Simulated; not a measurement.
The coordinates of a crystal:

```
K Mg F
1.0
     3.66703    0.00000    0.00000
     0.00000    3.66703    0.00000
     0.00000    0.00000    4.14534
K Mg F
1 1 3
Direct
  0.50000 0.50000 0.50000
  0.00000 0.00000 0.00000
  0.50000 0.00000 0.00000
  0.00000 0.50000 0.00000
  0.00000 0.00000 0.50000
```

### Describe what this structure looks like.

The stoichiometry is KMgF3. Space group: P4/mmm (No. 123). Lattice: primitive tetragonal. Atoms per cell: 5 (1 K, 1 Mg, 3 F). The polyhedra are MgF6 octahedra; they share corners. K is coordinated by twelve F in a distorted cuboctahedral arrangement at 2.59 to 2.77 Å. Each Mg atom is coordinated by six F in a distorted octahedral arrangement at 1.83 to 2.07 Å. The coordination shell of F holds four K and two Mg in a distorted octahedral arrangement (2.59 to 2.77 Å to K, 1.83 to 2.07 Å to Mg). The bonds build a three-dimensional framework.

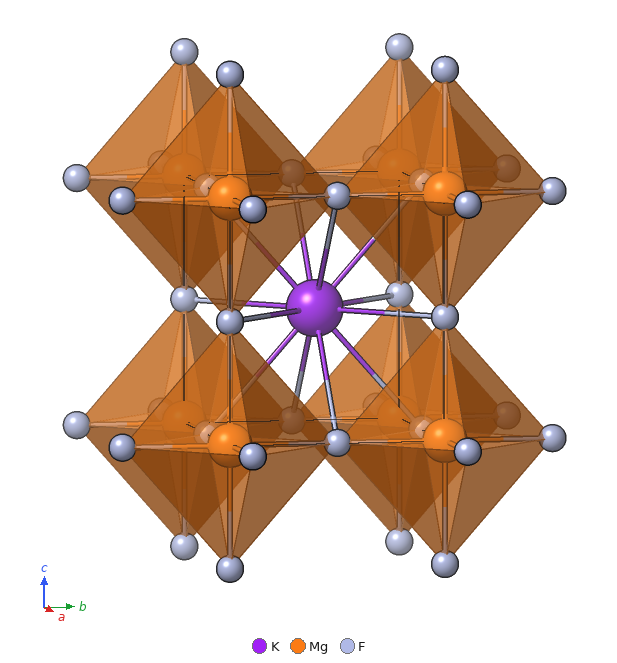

A polyhedral rendering, viewed slightly off an axis. One conventional unit cell is framed, with atoms on its boundary repeated. Some neighbours outside the box are added. Colours: potassium purple, magnesium orange, fluorine light blue.

Origin of the cell: a structure as deposited in the Crystallography Open Database. The cell was then strained or its atoms displaced on purpose. A calculation with the program used it as input.

At this level of theory the cell isn't at rest (compressed, at 15 GPa), so its distances can differ from those at equilibrium, the more so the softer the solid.

Cost: the PBEsol single point behind this (5 atoms in its input) took 3.2 s (wall time) on one thread (processor not recorded). The program was a development build.
